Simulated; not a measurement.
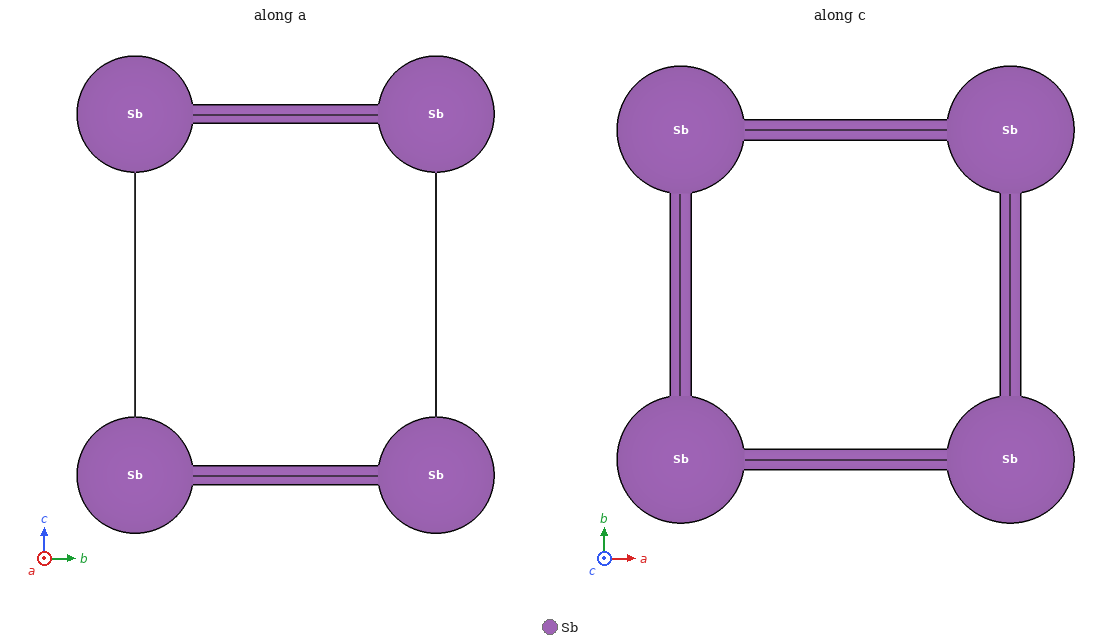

Drawn in the ball-and-stick manner and seen along the a axis and along the c axis. Thin lines show the conventional unit cell, with boundary atoms drawn in all their periodic places.

Sb, space group P4/mmm (No. 123), a = 2.97 Å, b = 2.97 Å, c = 3.57 Å, α = 90.00°, β = 90.00°, γ = 90.00°.

Calculation details: DFT r2SCAN, scalar-relativistic, plane waves, PAW; a cutoff energy of 500 eV, k-grid 16×16×16, Gaussian smearing of 0.15 eV, no spin polarisation.

What does the calculation say: metal or gapped?

Answer. No gap: in this calculation bands cross the Fermi level.

What is the computed pressure?

Answer. The computed pressure is -0.6 GPa (stretched: it would shrink). The stress isn't hydrostatic: its largest component is 8.9 GPa in size.

Provenance: a structure as deposited in the Crystallography Open Database. The cell was then strained or its atoms displaced on purpose. A calculation with the program used it as input.

Time and hardware: a run of the r2SCAN single point behind this took 27 s of wall time on one thread of Arm Neoverse V1, with a peak memory of 0.49 GiB. The host was shared with other jobs. The program was a development build.
